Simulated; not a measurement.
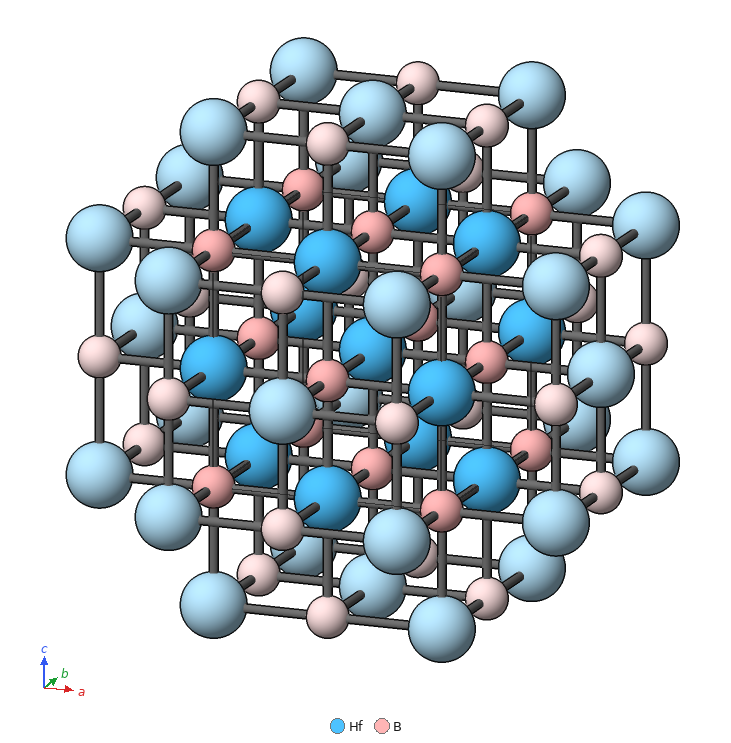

Ball-and-stick model, viewed slightly off an axis. The conventional unit cell is drawn as a box. Atoms of adjacent cells appear where they bond to atoms in the box, in fainter colours.

HfB, space group Fm-3m (No. 225), a = 4.85 Å, b = 4.85 Å, c = 4.85 Å, α = 90.00°, β = 90.00°, γ = 90.00°.

Results below were computed with an electronic-structure code, DFT PBE, scalar-relativistic, plane waves, PAW; the settings were a kinetic-energy cutoff of 420 eV, k-points about 0.12 Å⁻¹ apart, Gaussian smearing of 0.15 eV, no spin polarisation.

What is the band gap, if any?

No gap: in this calculation bands cross the Fermi level.

What is the computed pressure?

The computed pressure is -1.7 GPa (stretched: it would shrink).

Origin of the cell: a structure as deposited in the Crystallography Open Database. The cell was then strained or its atoms displaced on purpose. It was run through an electronic-structure code as a DFT input.

Timing: the PBE single point behind this (2 atoms in its input) took 7.3 s of wall time on one thread of Arm Neoverse V1, with a peak memory of 0.37 GiB. The host was shared, so the time is rough. The program was a development build.
